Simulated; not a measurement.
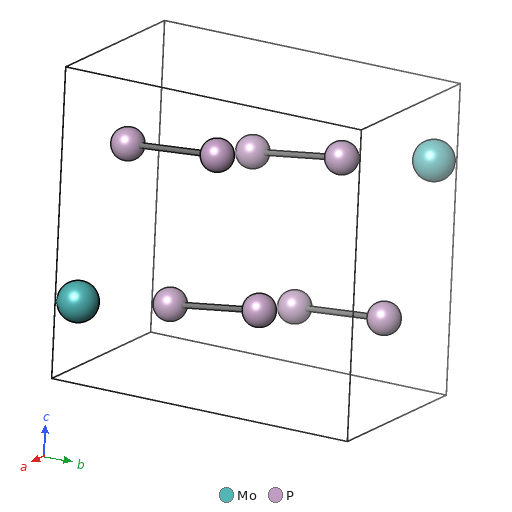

System: MoP₄, space group C2/c (No. 15). The picture shows the cell.

Structure:
```
CELL_PARAMETERS angstrom
2.64689 -5.55722 0.00483
2.64689 5.55722 0.00483
-2.03419 0.00000 5.40800
ATOMIC_POSITIONS crystal
Mo 0.94205 0.05795 0.25000
Mo 0.05795 0.94205 0.75000
P 0.18295 0.37419 0.68200
P 0.62581 0.81705 0.81800
P 0.81705 0.62581 0.31800
P 0.37419 0.18295 0.18200
P 0.05688 0.49731 0.19006
P 0.50269 0.94312 0.30994
P 0.94312 0.50269 0.80994
P 0.49731 0.05688 0.69006
```

Computed with an electronic-structure code: biaxial strain in the xy plane and strain along z of a crystal, fractional coordinates fixed, by plane-wave density functional theory with PAW datasets, free energies less that of the undisturbed cell. Level: PBEsol, no spin polarisation.

wave cutoff 420 eV; k mesh 10×10×8; occupations Gaussian; smearing width 0.15 eV; k shift (0, 0, 0) (mesh steps); start relaxed.

Describe the result: the map of the energy change over strain zz and strain xx = yy. The grid: strain zz −0.08, 0, 0.08 ; strain xx = yy −0.08, 0, 0.08.

At the origin the energy is lower than all eight neighbouring grid points, so a minimum lies at or close to the given structure. The energy change is least, 0 meV/atom, at strain zz of 0 and strain xx = yy of 0, and largest, 600 meV/atom, at strain zz of −0.08 and strain xx = yy of −0.08. Near the origin the softest direction lies along strain zz, turned by about 9° so that strain xx = yy takes the opposite sign; the curvature across the valley is 2.8 times that along it.

Energy change (meV/atom); rows strain xx = yy, columns strain zz:
|  | −0.08 | 0 | 0.08 |
| --- | --- | --- | --- |
| −0.08 | 600 | 385 | 419 |
| 0 | 139 | 0 | 87 |
| 0.08 | 285 | 222 | 346 |

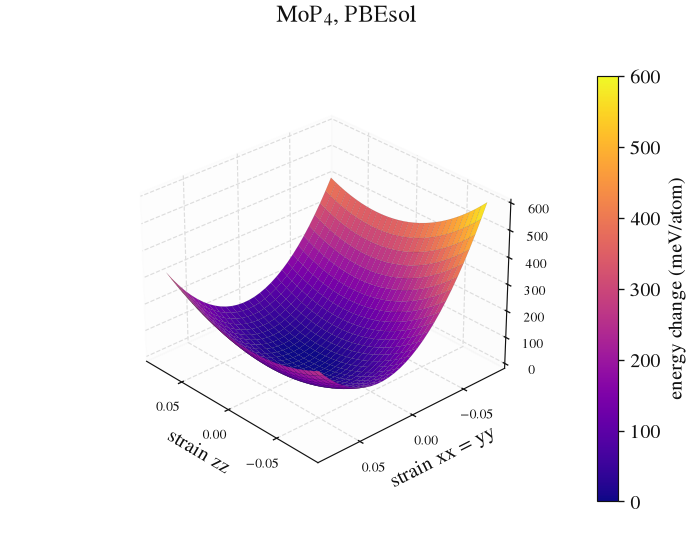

Time and hardware: 9 of the runs behind this (PBEsol single point; inputs of 10 atoms) took 26 to 43 s of wall time each (median 31 s), on 2 threads of Intel Xeon Platinum 8488C (Sapphire Rapids). Launch command: `dft run input.yaml --threads 2 --pin off --max-ram 5120MiB --backend cpu --events-out ev --progress --plain --runs-dir out`. The hosts were shared, so the times are rough. The program was a development build.
